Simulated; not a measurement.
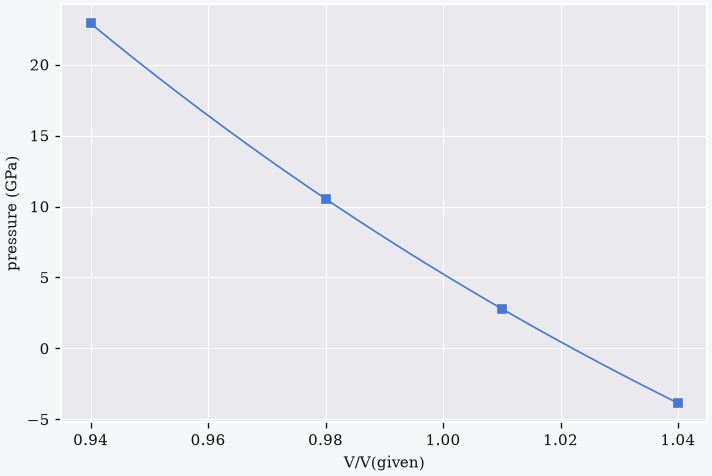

The figure shows the pressure against V/V(given).

Computed with an electronic-structure code: periodic Kohn-Sham DFT of a crystal at fixed atoms, scaled to the stated factor times the given cell; pressure positive in compression, energy less spherical unpolarised free atoms. Level: PBE.

> For which of these solids was it computed?
A. SnO, P4/nmm (No. 129), 17.5 Å³/atom
B. ZrO₂, P4_2/nmc (No. 137), 11.2 Å³/atom
C. Sb, I4/mmm (No. 139), 22.5 Å³/atom

B, ZrO₂: pressure from −3.9 GPa to 22.9 GPa. The others give: Sb, pressure from 14.3 GPa to 28.9 GPa; SnO, pressure from −1.154 GPa to 8.703 GPa.

For Sb, limits of the calculation: field gradient without spin-orbit coupling on heavy atoms; no gap: field gradients move with the k mesh; no spin-orbit coupling on heavy atoms; the volumes run don't bracket the minimum of the energy, so any equilibrium value is extrapolated; the atomic fractions, and in a volume scan the shape, are frozen while scaling, which makes layered, chain and framework solids too stiff.

For SnO, limits of the calculation: field gradient without spin-orbit coupling on heavy atoms; no gap: field gradients move with the k mesh; small gap, it may come from the mesh; the atomic fractions, and in a volume scan the shape, are frozen while scaling, which makes layered, chain and framework solids too stiff.

For ZrO₂, limits of the calculation: the atomic fractions, and in a volume scan the shape, are frozen while scaling, which makes layered, chain and framework solids too stiff.

Time and hardware: 12 timed runs behind this took 6.8 to 20 s of wall time each (median 9 s), on 1 to 2 threads of Arm Neoverse V1 or Intel Xeon Platinum 8488C (Sapphire Rapids). Launch command of the longest: `dft run input.yaml --threads 1 --pin off --max-ram 4096MiB --backend cpu --events-out ev --progress --plain --runs-dir out`. The hosts were shared, so the times are rough. The program was a development build.
